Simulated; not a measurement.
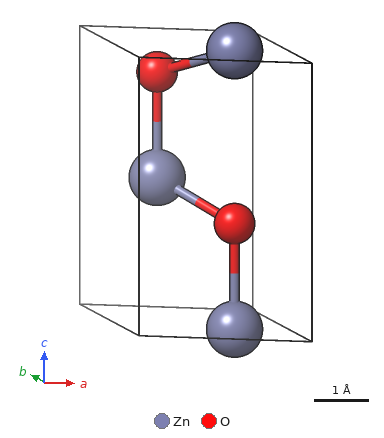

An orthographic ball-and-stick view of the structure, slightly off an axis. One conventional unit cell is framed, with atoms on its boundary repeated. Cell: a = 3.28 Å, b = 3.28 Å, c = 5.29 Å, α = 90.00°, β = 90.00°, γ = 120.00°.

Its origin is a measured structure from the Crystallography Open Database. Earlier steps of the study may have refined or changed the cell and positions. It was run through an electronic-structure code as a DFT input.

Question: What can be read from this drawing?

Answer: The stoichiometry is ZnO. Space group P6_3mc (No. 186), lattice primitive hexagonal. The structure type is wurtzite. Cell content: 2 Zn, 2 O, that is 2 formula units. Around each Zn lie four O in a tetrahedral arrangement at about 2.0 Å. O is linked to four Zn in a tetrahedral arrangement at about 2.0 Å. The bonds build a three-dimensional framework.

Theory: DFT PBE, scalar-relativistic, plane waves, PAW. Numerical settings: wavefunction cutoff 420 eV, a 12×12×6 mesh of k-points, Gaussian smearing of 0.02 eV, no spin polarisation.

Question: How large a gap does the method give, if there is one?

Answer: A semiconductor at this level, with a gap of 0.74 eV, direct.

Question: What net charge does each kind of atom have (Bader)?

Answer: Zn +1.21 e; O -1.21 e.

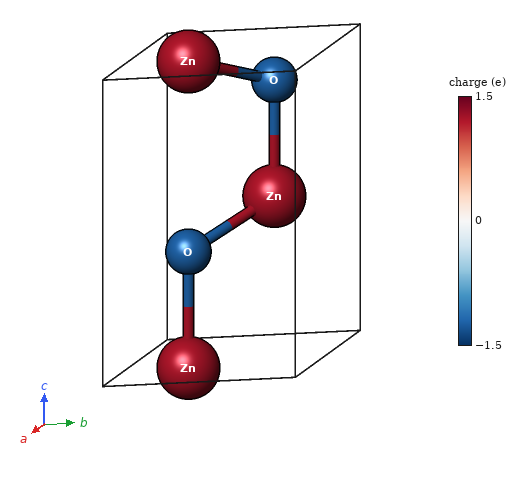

The atoms coloured by those charges. The run's cell of 4 atoms is drawn, so axes and origin can differ from the first picture.

Question: Is this an equilibrium geometry for the method given?

Answer: Yes. All forces vanish to within 0.01 eV/Å. The pressure is 0.0 GPa, close to zero.

A run of the PBE single point behind this (4 atoms in its input) took 62 s (wall time) on one thread of Arm Neoverse V1. Launch command: `dft run input.yaml --threads 1 --pin off --max-ram 2560MiB --backend cpu --events-out ev --progress --plain --runs-dir out`. The host was shared, so the time is rough. The program was a development build.
